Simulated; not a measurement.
Geometry relaxation, with input and output: Al (part 2 of 2)

Al (slab, 4 atoms in the cell); DFT PBEsol, scalar-relativistic, plane waves, PAW, no spin polarisation; cutoff 420 eV, 12×12×1 k-mesh, Gaussian smearing of 0.1 eV. The structure derives from an entry of the Crystallography Open Database. The input holds or restrains some coordinates. It belongs to a series of runs on one base structure; here: clean slab, lower half held.

Geometry of the input (Å; fractional positions):
```
2.8394  0.0000  0.0000
-1.4197  2.4590  0.0000
0.0000  0.0000  23.9551
Al 0.6667  0.3333  0.3548
Al 0.3333  0.6667  0.4516
Al 0.0000  0.0000  0.5484
Al 0.6667  0.3333  0.6452
```

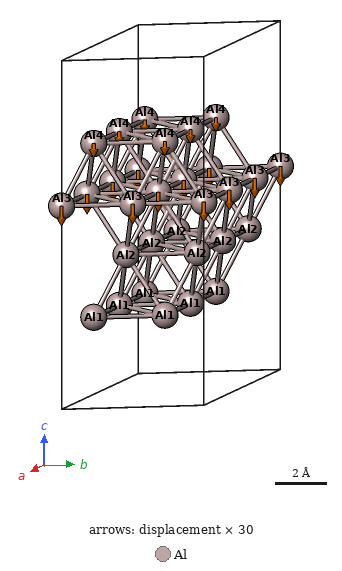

Fig. 1: The starting structure with the displacements as orange arrows, magnified 30 times (ball-and-stick view of the 3 × 2 repeat of the cell, with the vacuum cut short, seen slightly off an axis). Al3 moves most: 0.028 Å. The cell doesn't change. Among the contacts that change: Al2–Al3 2.839 → 2.817 Å, Al3–Al4 2.839 → 2.846 Å. The energy falls by 0.3 meV per atom in 2 geometry steps. The largest force component left free by the constraints goes from 0.11 to 0.0011 eV/Å. (Atoms are counted from 1 in the order of the input.)

```
WARN: The input density's exchange-correlation potential varies sharply where the density is thin. Do not read a vacuum level from v_tot or v_xc, or from such a field of the output density. On a cell that repeats whose density bears no net charge and no dipole along the vacuum's axis use v_es (v_loc + v_h of the components); under efield.dipole_correction with no amplitude use v_es + v_field, which holds any external_charges[].barrier, or the levels of the report's work_function block, which leave it out; under a non-zero efield.amplitude the vacuum is tilted and has no level; on a cell that repeats and bears such a dipole with no correction it is tilted too, and efield.dipole_correction with no amplitude gives each side of its ramp a level where efield: is served; in a cell that repeats whose density bears a net charge (total_charge, or a fill off its count) it is curved and has none; of a slab under crystal.periodic whose density bears no net charge use v_es, which has a level on each side, short of where the two are joined; of another it falls or rises all the way out and has none; of a slab beside external_charges read slab_vacuum_level instead, which it has where they leave it neutral. The grid or the basis barely resolves most such structure, and the values can differ between equally converged runs; as a rule a tighter scf.convergence.dr2_threshold does not remove it. Where the density itself ripples (under the LDA too) a higher basis.ecutwfc lessens it. The files hold the spikes' plane waves up to the density's cutoff. Files: v_tot and the like, and their columns of v_z.tsv (output.write_potential); v_xc and the like, and their columns of v_comp_z.tsv (output.write_potential_components); where files of the output density stand in their place, no point of their own thin density is over the threshold below, and this is of outcome.potential() and, of a run that writes arrays (npy), the arrays of these names. Measured: with its Gaussian average of σ = 0.25 Å subtracted twice, the exchange-correlation potential is over 0.1 eV at 65 of the grid points where the equally averaged density (valence and model cores) is under 1e-3 e/Å³, and 0.307 eV at the most among them, at an averaged density of 1.8e-6 e/Å³. See output.write_potential in the manual, Limitations
SCF converged after 5 iterations
Free energy (F): -2097.327895 eV
Harris-Foulkes:  -2097.327895 eV  (|F-HF|=3.42e-8)
Internal energy: -2097.317351 eV  (E = F + TS)
E sigma→0 (E₀):  -2097.322623 eV
Entropy (-TS):   -0.010544 eV (-2.636 meV/atom)
Fermi energy:    0.676833 eV
Dipole field:    D = -0.000137 V/Å  (p = -0.000126 e·Å, saw-weighted, corrected)
Work function:   Φ+ = 4.0957 eV   Φ− = 4.0924 eV
Levels:          The Fermi level and band energies are counted from a zero that moves with the ramp; work functions are not
--- Per-component energies (eV) ---
  E_band       = -42.537290
  E_kinetic    = 88.879679
  E_local      = -2792.696297  (includes V_loc(G=0)·N_el)
  E_nonlocal   = 41.975565
  E_hartree    = 1374.020880
  E_xc         = -155.838373
  E_vxc        = -114.286563  (∫ρ·V_xc dr)
  E_paw        = -1818.819046  (= ΣΔE_a)
  E_vpaw       = -14.455969  (= ΣTr[D̂ρ^β])
  E_aug_tail   = -0.000010  (compensation charges beyond the density's cutoff)
  E_efield     = 0.000000  (sawtooth field / dipole correction)
  E_vefield    = -0.000020  (∫n·V_field dr)
  E_ewald      = 1165.083695
  E_core_change = 0.076556  (= ΣΔE_core)
  E_smearing   = -0.010544  (= −TS)
  E_closure    = 0.000000  (closes the sum)
  Σ components = -2097.327895   (vs F -2097.327895, Δ=0.00e0)
--- Forces (eV/Å), atoms counted from 1 ---
  atom   1  Al     0.00000000     0.00000000    -0.02213887
  atom   2  Al     0.00000000     0.00000000     0.02135383
  atom   3  Al     0.00000000    -0.00000000     0.00105692
  atom   4  Al     0.00000000    -0.00000000    -0.00022713
  max |Σ_I F_I| component: 4.48e-5 eV/Å
--- Band table (eV; the first three rows and the last of 19) ---
  k-point 0: bands = ["-10.2457", "-9.1564", "-7.5106", "-5.2288", "-2.7678", "0.1669", "2.7732", "4.3125", "4.7126", "5.8987"]
  k-point 1: bands = ["-10.0763", "-8.9879", "-7.3435", "-5.0620", "-2.6088", "0.3250", "2.9304", "4.4777", "4.8817", "6.0619"]
  k-point 2: bands = ["-9.5694", "-8.4839", "-6.8435", "-4.5637", "-2.1326", "0.7928", "3.3802", "4.9455", "5.3705", "5.9913"]
  k-point 18: bands = ["-2.4271", "-2.3285", "-2.3270", "-1.4265", "-1.4193", "-1.2673", "0.0431", "0.0434", "1.1281", "2.6727"]
--- Relaxed structure (3 steps of the walk, 3 accepted, 0 SCFs on fresh bases) ---
  F+E_penalty+E_count = -2097.32789531 eV   max|allowed force component| = 1.057e-3 eV/Å
  atoms:
    - { symbol: Al, position: [0.6666666666666666, 0.3333333333333333, 0.3548297943] }
    - { symbol: Al, position: [0.33333333333333326, 0.6666666666666666, 0.4516099314] }
    - { symbol: Al, position: [-2.3337654260381127e-17, -1.8919732901902164e-17, 0.5472361282188742] }
    - { symbol: Al, position: [0.6666666666666666, 0.3333333333333333, 0.6443351115800038] }
```

**Trajectory as extended XYZ (Å, eV, eV/Å), 3 frames, from step=1 to step=3**
```
4
Lattice="2.8394 0.0000 0.0000 -1.4197 2.4590 0.0000 0.0000 0.0000 23.9551" Properties=species:S:1:pos:R:3:forces:R:3 step=1 energy=-2097.32669
Al    1.4197    0.8197    8.5000    0.0000   0.0000  -0.0295
Al    0.0000    1.6393   10.8184    0.0000   0.0000   0.1092
Al    0.0000    0.0000   13.1368    0.0000   0.0000  -0.1092
Al    1.4197    0.8197   15.4551    0.0000   0.0000   0.0295
4
Lattice="2.8394 0.0000 0.0000 -1.4197 2.4590 0.0000 0.0000 0.0000 23.9551" Properties=species:S:1:pos:R:3:forces:R:3 step=2 energy=-2097.32772
Al    1.4197    0.8197    8.5000    0.0000   0.0000  -0.0200
Al    0.0000    1.6393   10.8184    0.0000   0.0000  -0.0040
Al    0.0000    0.0000   13.1019    0.0000   0.0000   0.0469
Al    1.4197    0.8197   15.4351    0.0000   0.0000  -0.0229
4
Lattice="2.8394 0.0000 0.0000 -1.4197 2.4590 0.0000 0.0000 0.0000 23.9551" Properties=species:S:1:pos:R:3:forces:R:3 step=3 energy=-2097.32789
Al    1.4197    0.8197    8.5000    0.0000   0.0000  -0.0221
Al    0.0000    1.6393   10.8184    0.0000   0.0000   0.0214
Al    0.0000    0.0000   13.1091    0.0000   0.0000   0.0011
Al    1.4197    0.8197   15.4351    0.0000   0.0000  -0.0002
```

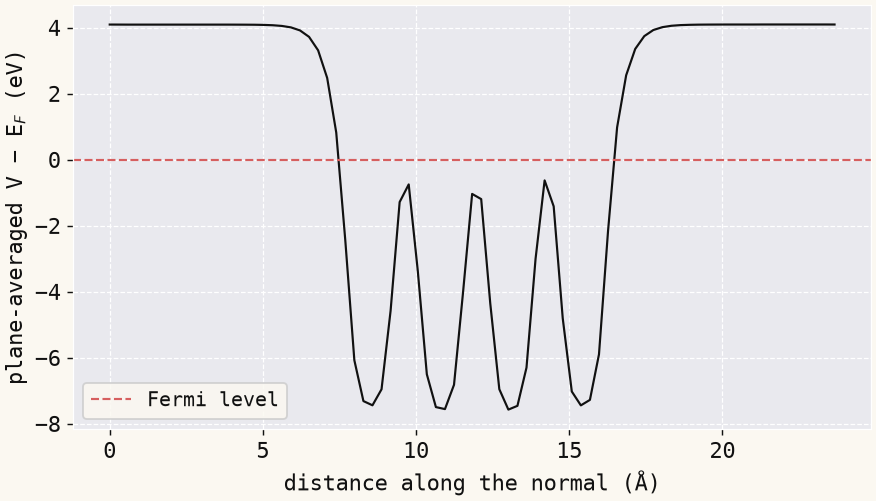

Fig. 2: Plane average of the electrostatic potential energy of an electron across the cell, from the Fermi level. The vacuum level lies 4.10 eV above the Fermi level.

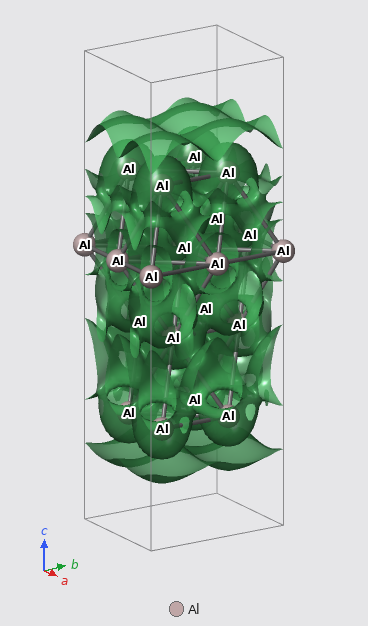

Fig. 3: Isosurface of the ELF at 0.55 (green), seen slightly off an axis. Core shells and regions of very low density are left out. Sticks mark near contacts. The ELF exceeds this value in sheets that run through the cell in two directions, counted in one cell of 4 atoms. Profiles from the grid: Al–Al (2.82 Å): the ELF peaks at about 0.65 between the atoms. The plotted fields are those of the smooth pseudo-waves, so they aren't physical inside the PAW spheres.

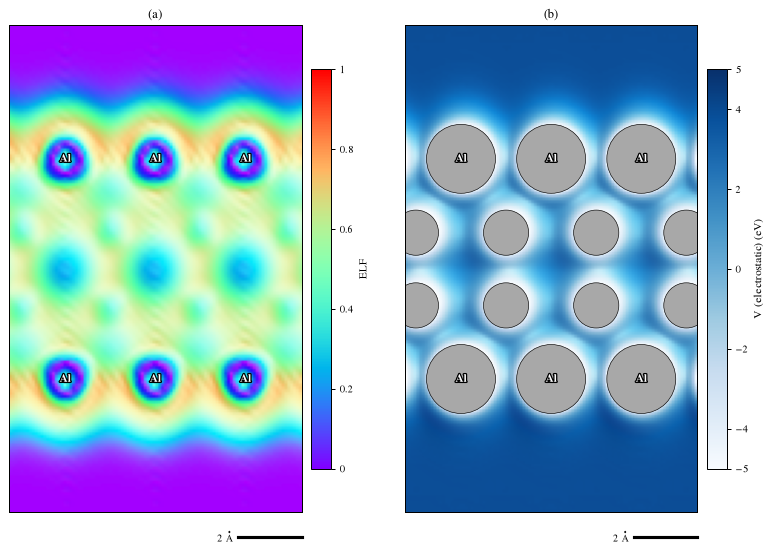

Fig. 4: (a) electron localisation function; (b) electrostatic potential (local pseudopotential plus Hartree) felt by an electron on the (010) plane of the calculation cell, a cut from vacuum to vacuum. Grey discs, where drawn, cover atomic cores. The section cuts through Al sites. Al–Al (2.84 Å): the ELF is about 0.70 at the midpoint.

**Summary**

```csv
quantity,value
outcome,converged under the restraints of the input
electrons treated,12
free energy,−2097.3279 eV
"work function, top face",4.10 eV
"work function, bottom face",4.09 eV
Fermi energy,0.677 eV
gap on the k-point mesh,none (metallic)
final volume,167.26 Å³
work function (upper face),4.10 eV
"largest force (length of the vector) at the end, held atoms and coordinates included",0.022 eV/Å
hardware,"1 thread of Arm Neoverse V1, 112 GiB of memory available, shared host"
wall time,17 s
peak memory,0.3 GiB
```

**Notes**

Warnings of the run: the exchange-correlation potential is rough where the density is thin.
